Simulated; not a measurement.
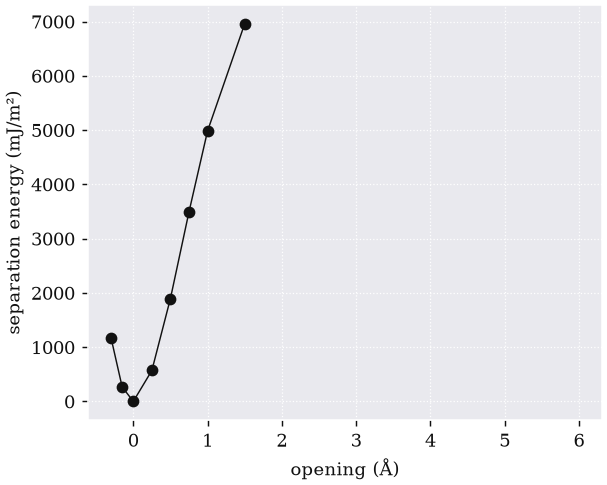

Plotted: separation energy against opening for SiO₂, space group P3_221 (No. 154).

Structure:
```xyz
18
Lattice="-4.9153 0.0000 0.0000 -2.4576 -4.2568 0.0000 0.0000 0.0000 10.8442" Properties=species:S:1:pos:R:3 pbc="T T T"
Si   -5.0818   -4.2568   10.5376
Si   -5.0818   -4.2568    5.1156
Si   -3.6032   -2.2726    8.7303
Si   -3.6032   -2.2726    3.3082
Si   -1.1456   -1.9842    1.5008
Si   -1.1456   -1.9842    6.9229
O    -2.1189   -2.5109    8.1170
O    -2.1189   -2.5109    2.6949
O    -1.6814   -0.5796    0.8876
O    -1.6814   -0.5796    6.3097
O    -3.5726   -1.1663    9.9244
O    -3.5726   -1.1663    4.5023
O    -6.0303   -3.0905    0.3067
O    -6.0303   -3.0905    5.7288
O    -4.5766   -1.7459    7.5362
O    -4.5766   -1.7459    2.1141
O    -4.1390   -3.6771    9.3435
O    -4.1390   -3.6771    3.9215
```

How it was computed, with an electronic-structure code: rigid opening of a crystal across a plane by lengthening cell vector c along the normal, one cut a cell, unrelaxed, by plane-wave density functional theory with PAW datasets, free energies less that of the undisturbed cell; scalar-relativistic. Level: PBE with D3(BJ), no spin polarisation.

- wave cutoff: 420 eV
- k mesh: 5×5×2
- occupations: Gaussian
- smearing width: 0.05 eV
- k shift: (0, 0, 0) (mesh steps)
- start: relaxed
- height of the cut: 0 (fraction of cell vector c)

The points at opening 2.00 Å, 3.00 Å, 4.50 Å and 6.00 Å are left out of the plot. What values does the calculation give there?

```tsv
opening (Å)	separation energy (mJ/m²)
2.00	7552.1
3.00	7835.0
4.50	7955.2
6.00	8000.1
```

Limits of the calculation: gap closes along the scan on a mesh chosen for the insulator; odd k mesh can miss points on the zone edge.

Timing: 12 of the runs behind this (PBE+D3(BJ) single point; inputs of 18 atoms) needed 7.4 to 49 s of wall time each (median 20 s), on 2 threads of Intel Xeon at 2.7 GHz. Launch command: `dft run input.yaml --threads 2 --pin off --max-ram 5120MiB --backend cpu --events-out ev --progress --plain --runs-dir out`. The hosts were shared, so the times are rough. The program was a development build.
